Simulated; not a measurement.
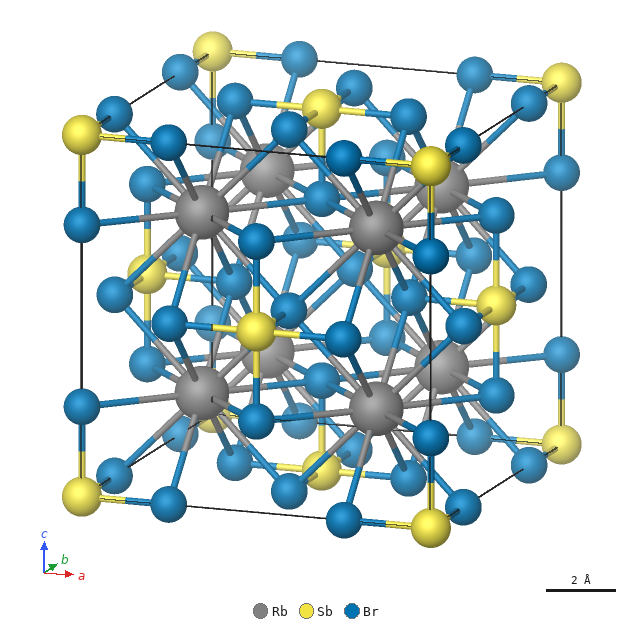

Ball-and-stick representation of a periodic structure, projected slightly off an axis. The wireframe shows the conventional unit cell.

The cell is given by a = 10.812 Å, b = 10.812 Å, c = 10.812 Å, α = 90.00°, β = 90.00°, γ = 90.00°.

The composition is Rb2SbBr6.

Q: What lattice type does the structure have?

A: Face-centred cubic.

Q: What is Rb bonded to?

A: Each Rb has twelve Br in a cuboctahedral arrangement at about 3.8 Å.

Q: Is the bonded network molecular, chain-like, layered or three-dimensional?

A: With all bonds counted the structure is a three-dimensional framework. Leaving out the bonds to Rb, what remains is separate SbBr6 groups.

Origin of the cell: a structure based on an entry of the Materials Project. The final geometry of a relaxation with the program, DFT r2SCAN, scalar-relativistic, plane waves, PAW is shown.

Cost: the r2SCAN cell relaxation behind this (9 atoms in its input) needed 35 s of wall time on 2 threads of Arm Neoverse V2, with a peak memory of 1.6 GiB. The host was shared, so the time is rough. The program was a development build.
